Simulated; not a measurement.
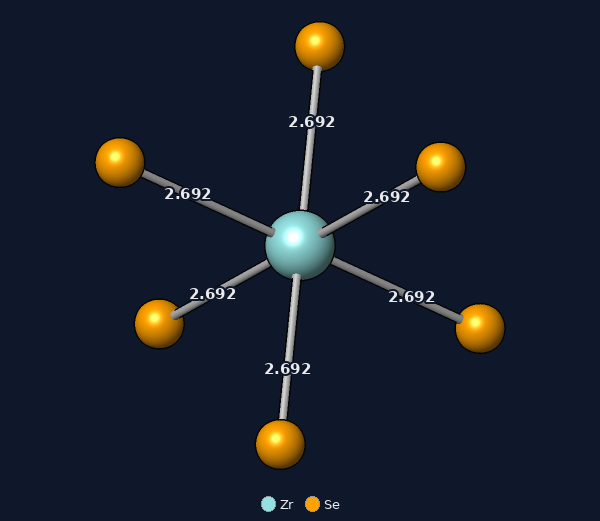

The surroundings of site Zr1 (at 0.000, 0.000, 0.000) in ZrSe2 (P-3m1), with bond lengths in Å.

The cell is taken from a calculation's input that goes back to an entry of the Crystallography Open Database (an earlier step may have relaxed or displaced it).

```
Zr Se
1.0
     3.78939    0.00000    0.00000
    -1.89469    3.28170    0.00000
     0.00000    0.00000    6.18068
Zr Se
1 2
Direct
  0.00000 0.00000 0.00000
  0.33333 0.66667 0.25375
  0.66667 0.33333 0.74625
```

Bond valence s = exp((R0 − d)/b), R0 fitted to published crystal structures with b = 0.37 Å; R0 in Å: Zr4+–Se 2.553.

**Calculate the bond-valence sum of Zr1 from the bonds drawn.**

6 × 0.687 = 4.12 v.u., against a formal valence of 4: overbonded (bonds short for this ion) by 0.12.

**And over the whole structure?**

```json
{"site": "Zr1", "x, y, z": "0.000, 0.000, 0.000", "formal valence": "+4", "bond-valence sum": "4.14", "difference": "0.14"}
{"site": "Se1", "x, y, z": "0.333, 0.667, 0.254", "formal valence": "−2", "bond-valence sum": "2.07", "difference": "0.07"}
```

These sums include all anions within 5 Å. The global instability index (root mean square of the differences over all atoms) is 0.10 v.u.: moderate strain, common in real structures. The cell was not relaxed for this table, and a volume that is off by a few per cent shifts all sums together.

Timing: the run behind this (3 atoms in its input) took 22 s (wall time) on 4 threads of AMD EPYC 7R13 (Zen 3), with a peak memory of 0.57 GiB. The command was `dft run input.yaml --threads 4 --pin off --max-ram 5529MiB --backend cpu --events-out ev --progress --plain --runs-dir out`. The host was shared, so the time is rough. The program was a development build.
